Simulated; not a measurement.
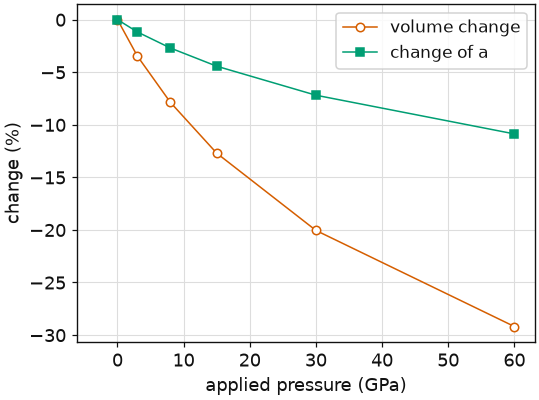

Plotted: volume change and change of a against applied pressure for Al, space group Fm-3m (No. 225).

The given structure:
```yaml
crystal:
  lattice:
    - [0.00000, 2.00770, 2.00770]
    - [2.00770, 0.00000, 2.00770]
    - [2.00770, 2.00770, 0.00000]
  atoms:
    - { symbol: Al, position: [0.00000, 0.00000, 0.00000] }
```

Computed with an electronic-structure code: volume, enthalpy and cell of a crystal along a series of hydrostatic pressures at zero temperature, keeping its symmetry; changes are against the given cell; the k mesh follows the cell and the gap; plane waves with PAW datasets, Γ-centred k mesh. Level: PBEsol, no spin polarisation.

wave cutoff 420 eV; occupations Gaussian; k mesh at zero pressure 18×18×18; smearing width at zero pressure 0.1 eV.

The change of b equals the change of a; the change of c equals the change of a.

The point at applied pressure −3 GPa is left out of the plot. What does the calculation give there?

```csv
applied pressure (GPa),volume change (%),change of a (%)
-3,4.17,1.37
```

Run times: 7 timed runs behind this needed 4 to 5.5 s of wall time each (median 4.7 s), on one thread of AMD EPYC 7R43 (Zen 3) or Intel Xeon Platinum 8488C (Sapphire Rapids). For example: PBEsol cell relaxation, 4.7 s. The hosts were shared with other jobs. The program was a development build.
